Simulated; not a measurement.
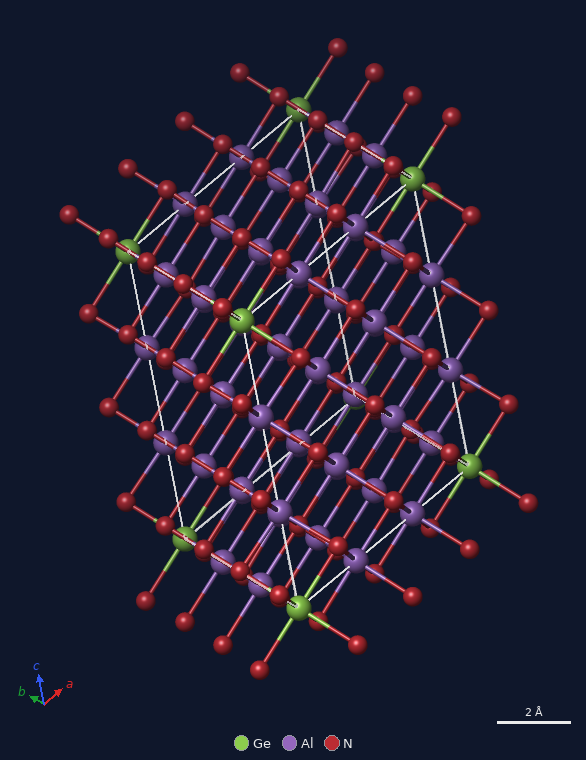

We look at a ball-and-stick model of the crystal slightly off an axis. The simulation cell is drawn as a box. Some atoms of the next cells are drawn as well.

The lattice constants are a = 8.35 Å, b = 8.35 Å, c = 8.35 Å, α = 60.00°, β = 60.00°, γ = 60.00°.

The composition is Al26GeN27.

**Which of the Bravais lattices applies?**

Face-centred cubic.

**What does the coordination shell of Ge look like?**

Six N in an octahedral arrangement at about 2.0 Å.

**What is Al bonded to?**

Each Al has six N in an octahedral arrangement at about 1.9 to 2.0 Å.

**How do the bonded atoms link up through the crystal?**

The bonds build a three-dimensional framework.

The initial geometry was an entry, possibly a prediction, of the Crystallography Open Database, repeated into a supercell with a point defect put in. The atoms were relaxed in a fixed cell with the program, DFT, PBE, plane-wave PAW, scalar-relativistic.

At this level of theory the cell isn't at rest (compressed, at 35 GPa), so its distances can differ from those at equilibrium, the more so the softer the solid.

Run time: the run behind this (54 atoms in its input) needed 2.1 min on one thread of AMD EPYC 9R45 (Zen 5). Launch command: `dft run input.yaml --threads 1 --pin off --max-ram 3072MiB --backend cpu --events-out ev --progress --plain --runs-dir out`. The host was shared, and the program was a development build.
